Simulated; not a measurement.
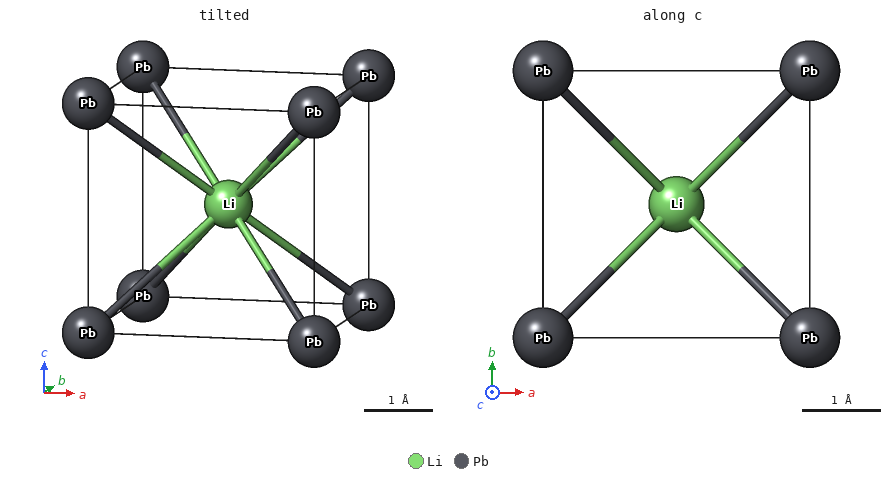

An orthographic ball-and-stick view of the structure, slightly off an axis and along the c axis. The parallelepiped is the conventional unit cell.

The box has a = 3.458 Å, b = 3.458 Å, c = 3.458 Å, α = 90.00°, β = 90.00°, γ = 90.00°.

**Count the atoms and give the formula.**

LiPb. The cell holds 1 Li, 1 Pb, counting shared atoms by their share.

**Identify the space group.**

Pm-3m (No. 221), with Li on 1b and Pb on 1a.

**Name the structure type.**

Caesium chloride (CsCl, B2) type.

**What is the coordination of Li?**

Eight Pb in a cubic arrangement at about 3.0 Å.

**How far does the bonding extend?**

The bonds build a three-dimensional framework.

It goes back to a structure as deposited in the Crystallography Open Database. It was relaxed with DFT PBE, scalar-relativistic, plane waves, PAW under a constraint or pressure on the cell, so some stress remains.

Time and hardware: the run behind this (2 atoms in its input) needed 26 s of wall time on one thread (processor not recorded). The command was `dft run input.yaml --threads 1 --pin off --max-ram 1331MiB --backend cpu --events-out ev --progress --plain --runs-dir out`. The program was a development build.
